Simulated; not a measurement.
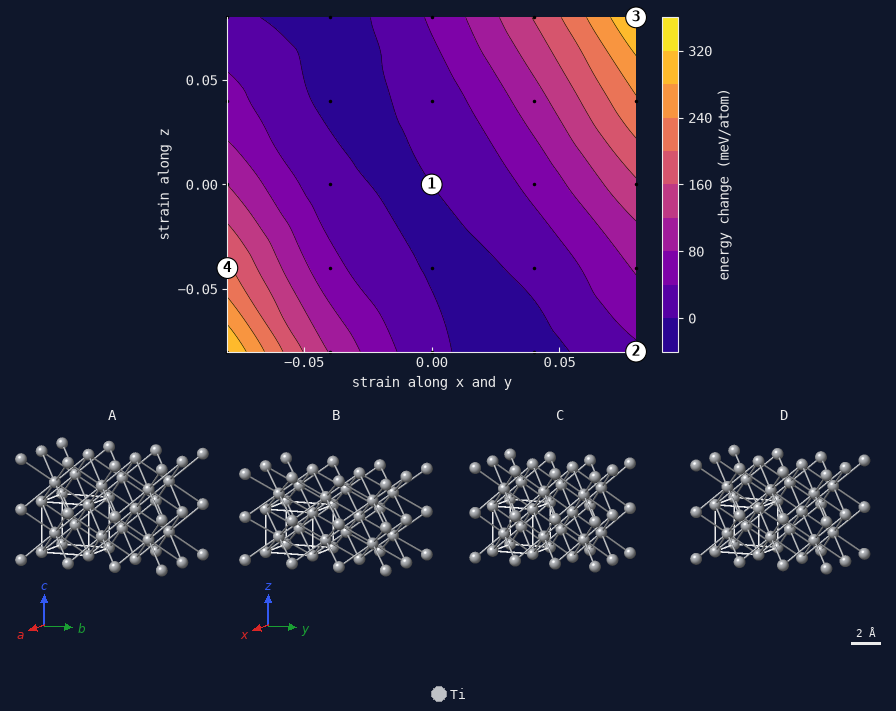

Solid Ti (Im-3m): the cell is strained equally along x and y and separately along z, with the atoms kept at their fractional coordinates. x, y and z are the Cartesian axes of the input. The map is interpolated between the computed points (dots). The frames are shuffled; each belongs to one numbered point. Style: ball-and-stick. Shown: the conventional cell (2 times the calculation's cell), repeated 2 × 3 × 2 with one cell outlined, slightly off an axis. Lengths and directions refer to the drawn axes.

All numbers below come from DFT PBE, scalar-relativistic, plane waves, PAW. Settings: plane-wave cutoff 420 eV; k-point mesh 14 × 14 × 14; occupations gaussian; smearing width 0.15 eV; no spin polarisation. Energies (free energies at the smearing named) are counted from the cell as listed in its source, which wasn't relaxed.

### Which frame belongs to which numbered point?

Point 1 is frame D, at (0.000, 0.000) and 0 meV/atom; 2 is frame B, at (0.080, −0.080) and 33 meV/atom; 3 is frame A, at (0.080, 0.080) and 321 meV/atom; 4 is frame C, at (−0.080, −0.040) and 207 meV/atom. In pairs of (strain along x and y; strain along z): the lowest computed point lies at (0.040, −0.080) (−13 meV/atom), the highest at (0.080, 0.080) (321 meV/atom). It lies on the edge of the grid, so the true minimum may be outside the range scanned. The pressure runs from −17.1 GPa at (0.080, 0.080) to 34.5 GPa at (−0.080, −0.080).

Timing: 25 of the runs behind this (PBE single point) needed 1 to 3.1 s of wall time each (median 2.1 s), on one thread of Intel Xeon at 2.7 GHz. Launch command: `dft run input.yaml --threads 1 --pin off --max-ram 2560MiB --backend cpu --events-out ev --progress --plain --runs-dir out`. The hosts were shared, and the program was a development build.
